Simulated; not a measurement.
# AlAs (P6_3mc): equation of state with a fit from a Python script

Where is the equilibrium volume of AlAs (P6_3mc), and how stiff is it? Aim: an equation of state with a fit, for AlAs (P6_3mc), run from a script.

Computed with an electronic-structure code, driven from Python. Level of theory: DFT PBEsol+D4, plane waves, PAW.

## (1) The structure

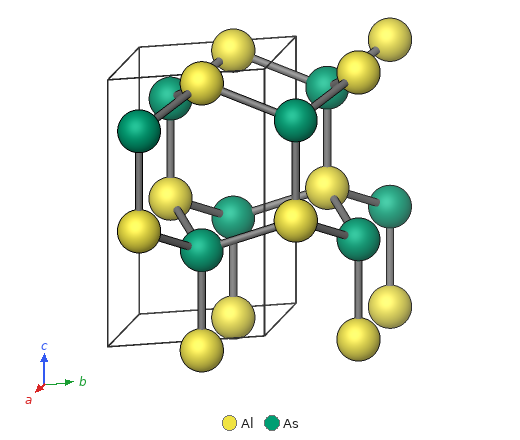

The structure that the script starts from, seen slightly off an axis (aluminium yellow, arsenic teal). 2×2×1 cells are drawn. Atoms on cell faces are repeated.

The script holds or builds the structure itself.

## (2) The code

Contents of eos_alas.py:

```python
"""Bulk modulus of AlAs from an E(V) curve."""

import dft as az
import numpy as np

VECTORS = np.array([
    [4.00239405, 0.0, 0.0],
    [-2.00119703, 3.46617492, 0.0],
    [0.0, 0.0, 6.577805],
])
SITES = [
    ("Al", (1 / 3, 2 / 3, 0.000683)),
    ("Al", (2 / 3, 1 / 3, 0.500683)),
    ("As", (1 / 3, 2 / 3, 0.375317)),
    ("As", (2 / 3, 1 / 3, 0.875317)),
]


def crystal_on(cell):
    crystal = az.Crystal(lattice=az.Lattice.of(cell))
    for symbol, position in SITES:
        crystal = crystal.atom(symbol, position)
    return crystal


def main() -> None:
    # scale the volume, keep shape and fractions
    volumes, energies = [], []
    for scale in np.linspace(0.95, 1.07, 5):
        cell = VECTORS * scale ** (1 / 3)
        job = crystal_on(cell).calculation()
        job = job.functional("pbesol", dispersion="d4")
        job = job.occupations("fixed")
        job = job.basis(420)
        job = job.kpoints(6, 6, 4)
        r = job.run(threads=1, backend="cpu").report
        volumes.append(abs(np.linalg.det(cell)) / len(SITES))
        energies.append(r["free_energy_ev"] / len(SITES))
        print(f"V = {volumes[-1]:8.4f} A^3/atom  F = {energies[-1]:.5f} eV/atom")

    # third-order Birch-Murnaghan: a cubic in V^(-2/3)
    x = np.array(volumes) ** (-2 / 3)
    poly = np.polynomial.Polynomial.fit(x, energies, 3).convert()
    roots = poly.deriv().roots()
    x0 = min((r.real for r in roots if abs(r.imag) < 1e-9 and poly.deriv(2)(r.real) > 0), key=lambda r: abs(r - x.mean()))
    v0 = x0 ** -1.5
    b0 = 4 / 9 * poly.deriv(2)(x0) * v0 ** (-7 / 3) * 160.21766
    b1 = 4 + 2 / 3 * x0 * poly.deriv(3)(x0) / poly.deriv(2)(x0)
    print(f"V0 = {v0:.4f} A^3/atom, B0 = {b0:.1f} GPa, dB/dP = {b1:.2f}")


if __name__ == "__main__":
    main()
```

## (3) What the engine is handed

The package turns the script's settings into the engine's input (first run):

```yaml
crystal:
  lattice:
    - [3.934543755007158, 0.0, 0.0]
    - [-1.9672718824188167, 3.407414840937122, 0.0]
    - [0.0, 0.0, 6.466295237572836]
  atoms:
    - { symbol: Al, position: [0.3333333333333333, 0.6666666666666666, 0.000683] }
    - { symbol: Al, position: [0.6666666666666666, 0.3333333333333333, 0.500683] }
    - { symbol: As, position: [0.3333333333333333, 0.6666666666666666, 0.375317] }
    - { symbol: As, position: [0.6666666666666666, 0.3333333333333333, 0.875317] }
basis:
  ecutwfc: 420.0
kpoints:
  mp_grid:
    grid: [6, 6, 4]
hamiltonian:
  xc: pbesol
  dispersion: d4
scf:
  occupations:
    method: fixed
```

## (4) Launch

Command:

```sh
$ python eos_alas.py
```

What it wrote:

```text
V =  21.6728 A^3/atom  F = -2669.40099 eV/atom
V =  22.3572 A^3/atom  F = -2669.40754 eV/atom
V =  23.0416 A^3/atom  F = -2669.40406 eV/atom
V =  23.7260 A^3/atom  F = -2669.39203 eV/atom
V =  24.4104 A^3/atom  F = -2669.37272 eV/atom
V0 = 22.4447 A^3/atom, B0 = 75.3 GPa, dB/dP = 4.25
```

Wall time 12 s (1 thread of Arm Neoverse V2, shared host); peak memory 0.37 GiB.

## (5) What changed from run to run

The engine's inputs for some of the other runs:

Run 2, against run 1:

```diff
@@ -3,3 +3,3 @@
-    - [3.934543755007158, 0.0, 0.0]
-    - [-1.9672718824188167, 3.407414840937122, 0.0]
-    - [0.0, 0.0, 6.466295237572836]
+    - [3.9755315355832743, 0.0, 0.0]
+    - [-1.987765772758079, 3.4429113001274403, 0.0]
+    - [0.0, 0.0, 6.533657327523096]
```

Run 3, against run 1:

```diff
@@ -3,3 +3,3 @@
-    - [3.934543755007158, 0.0, 0.0]
-    - [-1.9672718824188167, 3.407414840937122, 0.0]
-    - [0.0, 0.0, 6.466295237572836]
+    - [4.015691137881271, 0.0, 0.0]
+    - [-2.0078455739572467, 3.477690535890718, 0.0]
+    - [0.0, 0.0, 6.599658333294571]
```

Run 5, against run 1:

```diff
@@ -3,3 +3,3 @@
-    - [3.934543755007158, 0.0, 0.0]
-    - [-1.9672718824188167, 3.407414840937122, 0.0]
-    - [0.0, 0.0, 6.466295237572836]
+    - [4.093685143256659, 0.0, 0.0]
+    - [-2.046842576742375, 3.5452353258252614, 0.0]
+    - [0.0, 0.0, 6.727838955222154]
```

## (6) What each run gave

One row for each of the 5 runs:

| run | volume (Å³/atom) | energy from run 2 (meV/atom) | gap on the mesh (eV) | SCF cycles | CPU time (s) |
| --- | --- | --- | --- | --- | --- |
| 1 | 21.673 | 6.55 | 1.63 | 6 | 2.3 |
| 2 | 22.357 | 0.00 | 1.65 | 6 | 2.2 |
| 3 | 23.042 | 3.48 | 1.67 | 6 | 2.3 |
| 4 | 23.726 | 15.51 | 1.59 | 6 | 2.2 |
| 5 | 24.410 | 34.82 | 1.41 | 7 | 2.4 |

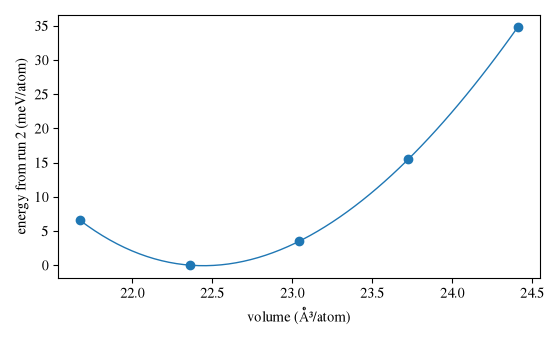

Energy against volume; the line is a third-order Birch-Murnaghan fit.

## (7) Summary of results

| quantity | value |
| --- | --- |
| runs compared | 5 |
| range of energy | 34.82 meV/atom |
| lowest point, volume (Å³/atom) | 22.357 |
| equilibrium volume (fit) | 22.44 Å³/atom |
| bulk modulus (fit) | 75 GPa |

A third-order Birch-Murnaghan fit through the 5 points has its minimum at 22.44 Å³ an atom, 1.6 % below the typed cell, with a bulk modulus of 75 GPa and dB/dP = 4.3. From that minimum the energy rises by 6.6 meV an atom on the compressed side and 34.9 meV on the expanded side. Notes:
- Shape and fractional positions are held along the curve, so the bulk modulus is an upper value where they are free to relax, by a factor of two or more in layered or hydrogen-bonded cells.
- The structure comes from a database of computed cells and needn't be a stable or known phase.
